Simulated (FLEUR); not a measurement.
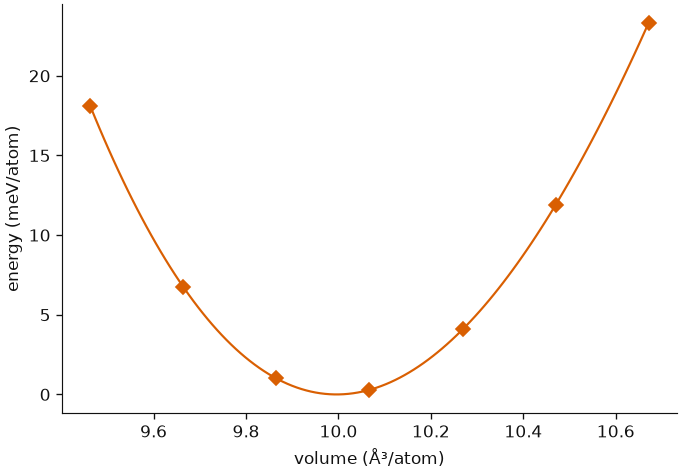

The figure shows the energy against volume.

How it was computed, with FLEUR MaX-R8.1 (later development tree): all-electron LAPW DFT, collinear spins; energies at scaled volumes of the given cell, shape and fractions fixed, counted from the fit's minimum, third-order Birch-Murnaghan fit. Level: PBE, collinear spin.

For which of these solids was it computed?
A. NiH, Fm-3m (No. 225)
B. TbSe, Fm-3m (No. 225)
C. FeO, R-3m (No. 166)

C, FeO: energy from 0.28 meV/atom to 23.33 meV/atom, V0 9.996 Å³/atom, B0 185 GPa. The others give: TbSe, energy from 0.11 meV/atom to 59.87 meV/atom, V0 24.71 Å³/atom, B0 63.5 GPa; NiH, energy from 0.01 meV/atom to 41.90 meV/atom, V0 6.446 Å³/atom, B0 198 GPa.

For FeO, limits of the calculation: the atomic fractions, and in a volume scan the shape, are frozen while scaling, which makes layered, chain and framework solids too stiff.

For TbSe, limits of the calculation: may lie on a higher state.
